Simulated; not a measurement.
# Field-gradient calculation of FeHO$_{2}$ (part 1 of 2)

System: FeHO$_{2}$ (Pnma, 16 atoms in the cell).
Method: DFT, PBE, plane waves, PAW, spin-polarised.

Figures and captions count atoms from 1; the log counts them from 0 in places.

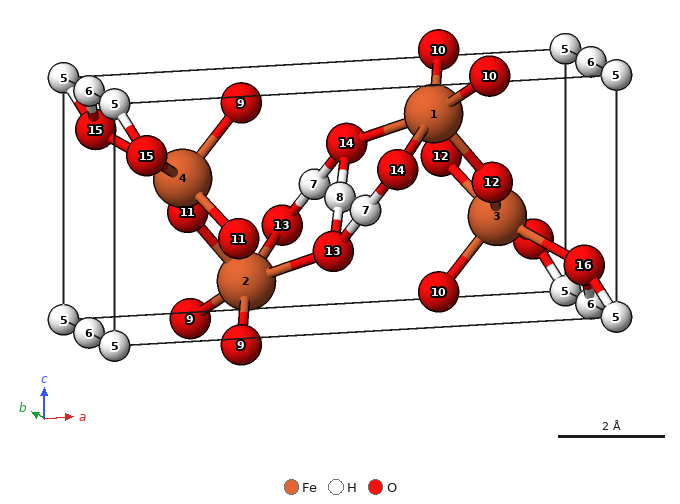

**Figure 1.** The structure (ball-and-stick view of the cell of the calculation, seen slightly off an axis; bonded neighbours outside the cell are drawn too; atoms are numbered from 1 in the order of the input). Near neighbours in the crystal (not all of them lie inside the picture): Fe has 5 O at 1.81 to 2.09 Å; H has 2 O at 1.23 Å; O has 3 Fe at 1.81 to 1.88 Å; O has 2 Fe at 2.09 Å and 2 H at 1.23 Å.

The input:
```yaml
crystal:
  lattice:
    - [10.0, 0.0, 0.0]
    - [0.0, 3.03, 0.0]
    - [0.0, 0.0, 4.64]
  atoms:
    - { symbol: Fe, position: [0.6609734156, 0.25, 0.8537176687], spin: 5.0 }
    - { symbol: Fe, position: [0.3390265844, 0.75, 0.1462823313], spin: 5.0 }
    - { symbol: Fe, position: [0.8390265844, 0.75, 0.3537176687], spin: 5.0 }
    - { symbol: Fe, position: [0.1609734156, 0.25, 0.6462823313], spin: 5.0 }
    - { symbol: H, position: [0.0, 0.0, 0.0] }
    - { symbol: H, position: [0.0, 0.5, 0.0] }
    - { symbol: H, position: [0.5, 0.0, 0.5] }
    - { symbol: H, position: [0.5, 0.5, 0.5] }
    - { symbol: O, position: [0.2779659315, 0.25, -0.0558355138] }
    - { symbol: O, position: [0.7220340685, 0.75, 1.0558355138] }
    - { symbol: O, position: [0.2220340685, 0.75, 0.4441644862] }
    - { symbol: O, position: [0.7779659315, 0.25, 0.5558355138] }
    - { symbol: O, position: [0.4612541637, 0.25, 0.3086581707] }
    - { symbol: O, position: [0.5387458363, 0.75, 0.6913418293] }
    - { symbol: O, position: [0.0387458363, 0.75, -0.1913418293] }
    - { symbol: O, position: [0.9612541637, 0.25, 1.1913418293] }
magnetization:
  spin_polarized: true
kpoints:
  mp_grid: { grid: [5, 15, 10] }
scf:
  occupations: { method: fermi_dirac, width: 0.05 }
hamiltonian:
  xc: pbe
  pseudopotentials: { kind: paw }
output:
  forces: true
  stress: true
  populations: true
  efg:
    quadrupole_moments_barn: { Fe: 0.16, H: 0.00285783, O: -0.02558 }
    contact_densities: true
  write_density: true
  write_potential: true
  elf: true
  volumetric_format: npy
basis:
  ecutwfc: "600 eV"
```

Machine: 4 threads of Intel Xeon (Granite Rapids), 64 GiB of memory available, shared host.

Launched with:
```bash
dft run input.yaml --threads 4 --pin off --max-ram 10240MiB --backend cpu --events-out ev --progress --plain --runs-dir out
```

The program's output:
```
Warning: where an SCF of this run starts from atoms to list the orders of its open shells, Fe (sites 0, 1, 2, 3, from 0) starts with 4.00 μB on its 3d shell, in the place of the 5.00 μB that the deck gives it: its open shells can hold no more by Hund's first rule. To start from spheres of the given moment, type scf.initial_density.shell_occupations: []
Engine: dft, x86_64-unknown-linux-gnu
Pseudopotentials: kind: paw
Pseudopotential: Fe, paw, valence charge 16, recommended cutoff 420 eV (normal), Fe.paw
Pseudopotential: H, paw, valence charge 1, recommended cutoff 420 eV (normal), H.paw
Pseudopotential: O, paw, valence charge 6, recommended cutoff 420 eV (normal), O.paw
Functional definition: PBE
  parameter kappa = 0.804
  parameter beta = 0.06672455060314922
  exchange = pbe_x(kappa = kappa, mu = beta*pi^2/3)
  correlation = pbe_c(beta = beta)
Crystal: 16 atoms, lattice volume = 140.592 Å³
Basis set: ecut = 600 eV, 4669 PW (Γ), exchange–correlation on 160×50×80 points (8 copies of the dense FFT grid, shifted against one another)
Bands: 84, of which v1, the nominal top of the filled ones, is band 58 counted from 1 (57 counted from 0)
Symmetry: 8 space group operations
Space group: Pnma (ITA 62), of the structure as read, at distance tolerance 5.2e-5 Å
Magnetic group: BNS 62.441 (UNI 539), of the structure as read, at distance tolerance 5.2e-5 Å
k-points: 144 of 750
Non-local potential: Fe, projectors of the file, l = 0: 3, l = 1: 2, l = 2: 3, l = 3: 1
Non-local potential: H, projectors of the file, l = 0: 2, l = 1: 1
Non-local potential: O, projectors of the file, l = 0: 2, l = 1: 2, l = 2: 1
PAW form: soft (Blöchl's): semilocal exchange-correlation on the pseudo side does not see the compensation charge
PAW one-centre angular grid: Fe, 590 points (default); XC on 64 Gauss nodes
PAW one-centre angular grid: H, 110 points (default); XC on 64 Gauss nodes
PAW one-centre angular grid: O, 110 points (default); XC on 64 Gauss nodes
Initial density: superposition of atomic densities (chi_scale 0.1, normalization cell, long waves kept (reshape's long-wave potential 0.12 eV rms))
Starting moments: Σ|m| = 20 μB on 4 of 16 sites
Initial wavefunctions: pseudopotential atomic-orbital guess
Functional: x = pbe(κ = 0.804, μ = 0.2195149727645171), c = pbe(β = 0.06672455060314922)
SCF iter   1: F=—  HF=-22520.326386 eV  |F-HF|=—  |Δ(HF+E_count)|=         —  Δρ=1.49e-1 (↑4.69e-2 ↓1.49e-1)  dr2=4.22e1  dr2_m=6.33e0  M=10.664 μB ∫|m|=11.038 μB  β_m=0.30  ethr=3.10e-3  ⟨swp⟩=6.0  Hψ=88012  notcnv=0  defer=102
Mixer restart at iter 1: flushing history
preconditioner: auto → Kerker (q_TF=auto, 2.642 Å⁻¹)  [metal: Δε(μ)=0.001 eV  Ē_g=13.465 eV  σ=0.050 eV  W_gap=0.01  n_scr=44 (ndim 8)  ℏωp=28.7 eV  f_vac=0.000  D(μ)=18.48/eV (n_scr^D=280)]
spin=Collinear: Kerker preconditioning applied to the charge; magnetization (m = ρ↑ − ρ↓) channel mixes plain (no charge-response kernel on spin).
SCF iter   2: F=—  HF=-22519.513461 eV  |F-HF|=—  |Δ(HF+E_count)|=   8.13e-1  Δρ=7.05e-2 (↑3.59e-2 ↓7.05e-2)  dr2=7.48e0  dr2_m=2.65e0  M=11.219 μB ∫|m|=11.424 μB  β_m=0.40  ethr=3.10e-3  ⟨swp⟩=3.0  Hψ=55040  notcnv=0  defer=3562
SCF iter   3: F=—  HF=-22518.797072 eV  |F-HF|=—  |Δ(HF+E_count)|=   7.16e-1  Δρ=4.27e-2 (↑2.81e-2 ↓4.27e-2)  dr2=3.03e0  dr2_m=1.25e0  M=10.767 μB ∫|m|=10.996 μB  β_m=0.60  ethr=3.10e-3  ⟨swp⟩=2.0  Hψ=35016  notcnv=0  defer=3562
SCF iter   4: F=—  HF=-22518.399138 eV  |F-HF|=—  |Δ(HF+E_count)|=   3.98e-1  Δρ=1.05e-2 (↑1.05e-2 ↓8.35e-3)  dr2=3.09e-1  dr2_m=2.69e-2  M=10.161 μB ∫|m|=10.420 μB  β_m=0.70  ethr=2.61e-3  ⟨swp⟩=3.0  Hψ=41075  notcnv=0  defer=3566
SCF iter   5: F=—  HF=-22518.415417 eV  |F-HF|=—  |Δ(HF+E_count)|=   1.63e-2  Δρ=1.00e-2 (↑5.71e-3 ↓1.00e-2)  dr2=2.55e-1  dr2_m=1.74e-2  M=10.239 μB ∫|m|=10.479 μB  β_m=0.74  ethr=2.66e-4  ⟨swp⟩=2.8  Hψ=42014  notcnv=0  defer=3562
SCF iter   6: F=—  HF=-22518.421008 eV  |F-HF|=—  |Δ(HF+E_count)|=   5.59e-3  Δρ=4.01e-3 (↑2.71e-3 ↓4.01e-3)  dr2=3.93e-2  dr2_m=4.09e-3  M=10.195 μB ∫|m|=10.450 μB  β_m=0.82  ethr=2.20e-4  ⟨swp⟩=2.4  Hψ=39475  notcnv=0  defer=3562
SCF iter   7: F=—  HF=-22518.429379 eV  |F-HF|=—  |Δ(HF+E_count)|=   8.37e-3  Δρ=2.36e-3 (↑2.36e-3 ↓2.22e-3)  dr2=1.70e-2  dr2_m=2.80e-3  M=10.251 μB ∫|m|=10.503 μB  β_m=0.91  ethr=3.39e-5  ⟨swp⟩=2.5  Hψ=42969  notcnv=0  defer=3563
SCF iter   8: F=—  HF=-22518.431371 eV  |F-HF|=—  |Δ(HF+E_count)|=   1.99e-3  Δρ=1.38e-3 (↑1.04e-3 ↓1.38e-3)  dr2=5.23e-3  dr2_m=3.40e-4  M=10.329 μB ∫|m|=10.577 μB  β_m=0.95  ethr=1.47e-5  ⟨swp⟩=2.4  Hψ=40688  notcnv=0  defer=3563
SCF iter   9: F=—  HF=-22518.431328 eV  |F-HF|=—  |Δ(HF+E_count)|=   4.31e-5  Δρ=4.85e-4 (↑2.01e-4 ↓4.85e-4)  dr2=1.60e-4  dr2_m=1.03e-4  M=10.334 μB ∫|m|=10.583 μB  β_m=0.98  ethr=4.51e-6  ⟨swp⟩=2.1  Hψ=31188  notcnv=0  defer=3563
SCF iter  10: F=—  HF=-22518.431478 eV  |F-HF|=—  |Δ(HF+E_count)|=   1.50e-4  Δρ=2.48e-4 (↑7.36e-5 ↓2.48e-4)  dr2=5.77e-5  dr2_m=2.33e-5  M=10.345 μB ∫|m|=10.594 μB  β_m=0.99  ethr=1.38e-7  ⟨swp⟩=2.0  Hψ=41008  notcnv=0  defer=3563
SCF iter  11: F=—  HF=-22518.431494 eV  |F-HF|=—  |Δ(HF+E_count)|=   1.56e-5  Δρ=1.21e-4 (↑5.33e-5 ↓1.21e-4)  dr2=2.67e-5  dr2_m=3.11e-6  M=10.346 μB ∫|m|=10.595 μB  β_m=0.97  ethr=4.98e-8  ⟨swp⟩=2.1  Hψ=38004  notcnv=0  defer=3563
SCF iter  12: F=—  HF=-22518.431497 eV  |F-HF|=—  |Δ(HF+E_count)|=   3.52e-6  Δρ=5.98e-5 (↑3.61e-5 ↓5.98e-5)  dr2=4.87e-6  dr2_m=1.03e-6  M=10.347 μB ∫|m|=10.595 μB  β_m=0.89  ethr=2.30e-8  ⟨swp⟩=2.0  Hψ=34361  notcnv=0  defer=3563
SCF iter  13: F=—  HF=-22518.431498 eV  |F-HF|=—  |Δ(HF+E_count)|=   8.24e-7  Δρ=3.59e-5 (↑1.13e-5 ↓3.59e-5)  dr2=2.01e-6  dr2_m=2.97e-7  M=10.348 μB ∫|m|=10.596 μB  β_m=0.94  ethr=4.20e-9  ⟨swp⟩=2.0  Hψ=39257  notcnv=0  defer=3563
SCF iter  14: F=—  HF=-22518.431498 eV  |F-HF|=—  |Δ(HF+E_count)|=   3.22e-7  Δρ=9.06e-6 (↑6.69e-6 ↓9.06e-6)  dr2=9.75e-8  dr2_m=4.87e-8  M=10.347 μB ∫|m|=10.595 μB  β_m=0.97  ethr=1.73e-9  ⟨swp⟩=2.2  Hψ=37448  notcnv=0  defer=3563
SCF iter  15: F=—  HF=-22518.431498 eV  |F-HF|=—  |Δ(HF+E_count)|=   3.62e-8  Δρ=5.41e-6 (↑3.97e-6 ↓5.41e-6)  dr2=1.22e-7  dr2_m=1.62e-9  M=10.347 μB ∫|m|=10.595 μB  β_m=0.97  ethr=8.40e-11  ⟨swp⟩=2.0  Hψ=41032  notcnv=0  defer=3563
SCF iter  16: F=-22518.431498 eV  HF=-22518.431498 eV  |F-HF|=1.79e-8  |Δ(HF+E_count)|=  9.20e-10  Δρ=3.64e-6 (↑1.63e-6 ↓3.64e-6)  dr2=2.76e-8  dr2_m=2.33e-9  M=10.347 μB ∫|m|=10.595 μB  ethr=8.40e-11  ⟨swp⟩=12.9  Hψ=179260  notcnv=0
SCF 1 converged in 16 iterations: F = -22518.431498 eV  dr2 = 2.76e-8
  greatest PAW one-centre occupation: 1.002 electrons in one spin orbital (limit 2), on the Fe atom at site 3 (counted from 0), in its partial waves of l = 1
Initial density: read from a saved state, or passed on in memory by an earlier SCF of this step, an earlier step, the calling program or the single point that the run made first
Starting moments: Σ|m| = 20 μB on 4 of 16 sites; this step starts from the density that it was given
Initial wavefunctions: those read from a saved state, or passed on in memory by an earlier step or the calling program
iter 1 solved again at ethr=2.38e-11 eV; its pass at ethr=8.62e-7 eV (dr2=2.76e-8 eV) is discarded
SCF iter   1: F=—  HF=-22518.431498 eV  |F-HF|=—  |Δ(HF+E_count)|=         —  Δρ=3.64e-6 (↑1.63e-6 ↓3.64e-6)  dr2=2.76e-8  dr2_m=2.33e-9  M=10.347 μB ∫|m|=10.595 μB  ethr=2.38e-11  ⟨swp⟩=1.0  Hψ=93002  notcnv=0
preconditioner: auto → Kerker (q_TF=auto, 2.642 Å⁻¹)  [metal: Δε(μ)=0.000 eV  Ē_g=13.544 eV  σ=0.050 eV  W_gap=0.00  n_scr=44 (ndim 8)  ℏωp=28.7 eV  f_vac=0.067  D(μ)=10.76/eV (n_scr^D=124)]
spin=Collinear: Kerker preconditioning applied to the charge; magnetization (m = ρ↑ − ρ↓) channel mixes plain (no charge-response kernel on spin).
SCF iter   2: F=—  HF=-22518.431498 eV  |F-HF|=—  |Δ(HF+E_count)|=   1.01e-7  Δρ=1.49e-5 (↑9.57e-6 ↓1.49e-5)  dr2=7.01e-7  dr2_m=1.70e-8  M=10.347 μB ∫|m|=10.595 μB  β_m=0.30  ethr=2.38e-11  ⟨swp⟩=4.0  Hψ=57255  notcnv=0
SCF iter   3: F=-22518.431498 eV  HF=-22518.431498 eV  |F-HF|=1.19e-8  |Δ(HF+E_count)|=   9.81e-8  Δρ=2.40e-6 (↑1.51e-6 ↓2.40e-6)  dr2=9.08e-9  dr2_m=1.04e-9  M=10.347 μB ∫|m|=10.595 μB  ethr=2.38e-11  ⟨swp⟩=1.0  Hψ=70821  notcnv=0
SCF 2 converged in 3 iterations: F = -22518.431498 eV  dr2 = 9.08e-9
  greatest PAW one-centre occupation: 1.002 electrons in one spin orbital (limit 2), on the Fe atom at site 1 (counted from 0), in its partial waves of l = 1
WARN: the run takes no state from an SCF towards the filling of the open d shells in which the orbitals that avoid the neighbouring atoms hold both spins ahead of the others, with the run's symmetry operations kept: the memory left no room for the minimisation of its SCF, so that no field was tried
WARN: an SCF from antiferromagnetic starting moments (-5.00, -5.00, 5.00, 5.00, 0.00, 0.00, 0.00, 0.00, 0.00, 0.00, 0.00, 0.00, 0.00, 0.00, 0.00, 0.00 Bohr magnetons, atom by atom) was not made, by what the run has read of turns of its moments that order reads lower: the deck asks for what bars it, or types moments that do (magnetization.spin_polarized, in the input reference, names some of the keys), or the run goes by scf.lower_state_search: light, the default, which as a rule tries one only behind a close that has lost an order of both signs, or on which an open d or half-filled 4f shell of a PAW file has lost a moment that was set nearer to Hund's than to what is left; or, under a Hubbard U, one that names an f shell that the input leaves bare beside given moments, or a larger moment for a shell of low spin that is given one. standard, with a start from the atoms, tries one behind each close (in a relaxation, ahead of its steps or at their end). To set out from that order, type those moments (crystal.atoms[].spin; where shells were raised to Hund's moment, beside crystal.symmetry.detect: false) under scf.lower_state_search: light. The bands of the close that named these starting moments, or of the one ahead of a search that led to it (under cold or Methfessel-Paxton smearing those of the Gaussian ahead of it) read a cost of -773.70 meV for the turn to them, carried on from a small turn (-773.70 by the pairs of d shells alone)
SCF converged after 16 iterations
Magnetization: 10.3472 μB (63.1736 up, 52.8264 down)
Absolute magnetization: 10.6163 μB (∫|ρ↑−ρ↓|, with the PAW one-centre terms)
Spin contamination: 0.1476 ħ² per cell (⟨S²⟩ above its minimum at these occupations)
Per-site moments (μB) at R_I (Å): [(2.100930953227387, 0.7469699194854662), (2.100930953227387, 0.7469699194854661), (2.100930953227388, 0.7469699194854661), (2.100930953227388, 0.7469699194854662), (0.005310274335876946, 0.507251804411973), (0.0053102743358769125, 0.5072518044119732), (0.005310274335876869, 0.507251804411973), (0.0053102743358769315, 0.507251804411973), (0.08670621267498377, 0.7469699194854662), (0.08670621267498352, 0.7469699194854661), (0.08670621267498362, 0.7469699194854661), (0.08670621267498362, 0.7469699194854662), (0.027075171953798605, 0.5072518044119732), (0.027075171953798622, 0.507251804411973), (0.02707517195379857, 0.507251804411973), (0.027075171953798664, 0.5072518044119732)]
Free energy (F): -22518.431498 eV
Harris-Foulkes:  -22518.431498 eV  (|F-HF|=1.79e-8)
Internal energy: -22518.341680 eV  (E = F + TS)
E sigma→0 (E₀):  -22518.386589 eV
Entropy (-TS):   -0.089819 eV (-5.614 meV/atom)
Fermi energy:    8.771961 eV
--- Per-component energies (eV) ---
  E_band       = -1566.634575
  E_kinetic    = 2818.974484
  E_local      = -14846.501297  (includes V_loc(G=0)·N_el)
  E_nonlocal   = 1285.854069
  E_hartree    = 6022.145967
  E_xc         = -1084.079347
  E_vxc        = -1388.834169  (∫ρ·V_xc dr)
  E_paw        = -6731.639085  (= ΣΔE_a)
  E_vpaw       = -1480.436425  (= ΣTr[D̂ρ^β])
  E_aug_tail   = 0.004414  (compensation charges beyond the density's cutoff)
  E_ewald      = -9983.100886
  E_smearing   = -0.089819  (= −TS)
  E_closure    = 0.000000  (closes the sum)
  Σ components = -22518.431498   (vs F -22518.431498, Δ=0.00e0)
--- Forces (eV/Å), atoms counted from 1 ---
  atom   1  Fe    -1.05012117     0.00000000     0.27174383
  atom   2  Fe     1.05012117     0.00000000    -0.27174383
  atom   3  Fe     1.05012117     0.00000000     0.27174383
  atom   4  Fe    -1.05012117     0.00000000    -0.27174383
  atom   5  H     -0.00000000    -0.00000000     0.00000000
  atom   6  H      0.00000000    -0.00000000    -0.00000000
  atom   7  H      0.00000000     0.00000000     0.00000000
  atom   8  H      0.00000000     0.00000000    -0.00000000
  atom   9  O      0.26569360     0.00000000     0.29245962
  atom  10  O     -0.26569360     0.00000000    -0.29245962
  atom  11  O     -0.26569360     0.00000000     0.29245962
  atom  12  O      0.26569360     0.00000000    -0.29245962
  atom  13  O      0.19066576     0.00000000     0.09737079
  atom  14  O     -0.19066576     0.00000000    -0.09737079
  atom  15  O     -0.19066576     0.00000000     0.09737079
  atom  16  O      0.19066576     0.00000000    -0.09737079
  max |Σ_I F_I| component: 6.94e-17 eV/Å
--- Stress (GPa, compression-positive) ---
        3.982277       0.000000       0.000000
        0.000000     -11.799820       0.000000
        0.000000       0.000000       1.279158
  P = ⅓ Tr σ = -2.1795 GPa (-21.795 kbar)
```
